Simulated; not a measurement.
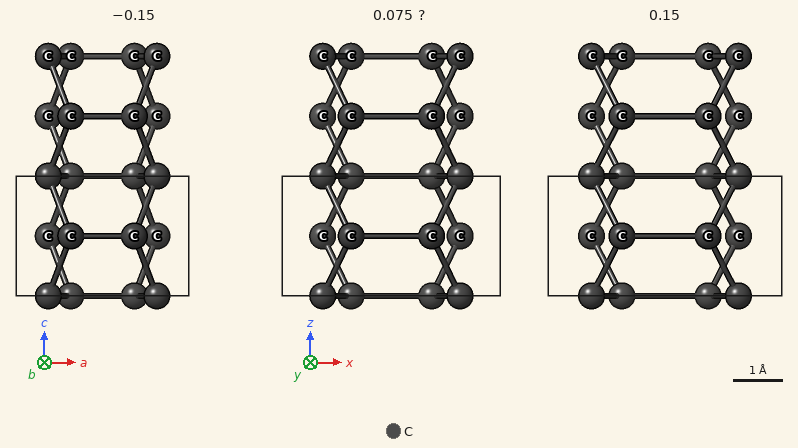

Crystalline C (Cmmm): the cell is strained along x alone, with the atoms kept at their fractional coordinates. x, y and z are the Cartesian axes of the input. Style: ball-and-stick. Shown: the conventional cell (2 times the calculation's cell), repeated 1 × 1 × 2 with one cell outlined, along the b axis. Lengths and directions refer to the drawn axes.

The calculation used DFT LDA, scalar-relativistic, plane waves, PAW. Set-up: plane-wave cutoff 420 eV; k-point mesh 6 × 6 × 10; occupations gaussian; smearing width 0.05 eV; no spin polarisation. Energies (free energies at the smearing named) are counted from the relaxed crystal.

```
 strain  E − E(ref) (meV/atom)
−0.1500                    740
−0.1125                    372
−0.0750                    149
−0.0375                     34
 0.0000                      0
 0.0375                     28
 0.0750                      ?
 0.1125                    207
 0.1312                    270
 0.1500                    338
```

One row is withheld. What is its energy?

A straight line between the two neighbours gives 117 meV/atom. A cubic through the four nearest rows (0.0000, 0.0375, 0.1125, 0.1312) gives, with Lagrange weights, (−0.1428)(0) + (0.5998)(28) + (1.0018)(207) + (−0.4588)(270) = 100 meV/atom. The calculation gives 101 meV/atom, so the cubic is 1 meV/atom too low and the straight line 16 meV/atom too high, as the curve bends upwards here.

The whole profile:

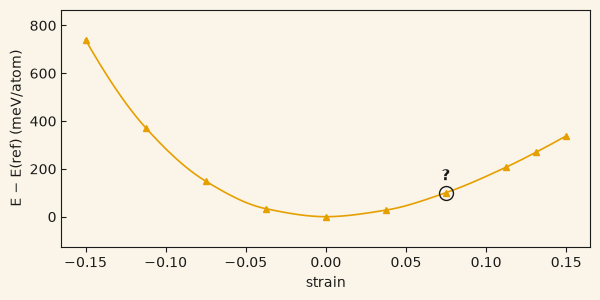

Timing: 10 of the runs behind this (LDA single point; inputs of 8 atoms) needed 6 to 13 s of wall time each (median 7.9 s), on 2 threads of Intel Xeon at 2.5 GHz (Skylake/Cascade Lake). Launch command: `dft run input.yaml --threads 2 --pin off --max-ram 5120MiB --backend cpu --events-out ev --progress --plain --runs-dir out`. The hosts were shared with other jobs. The program was a development build.
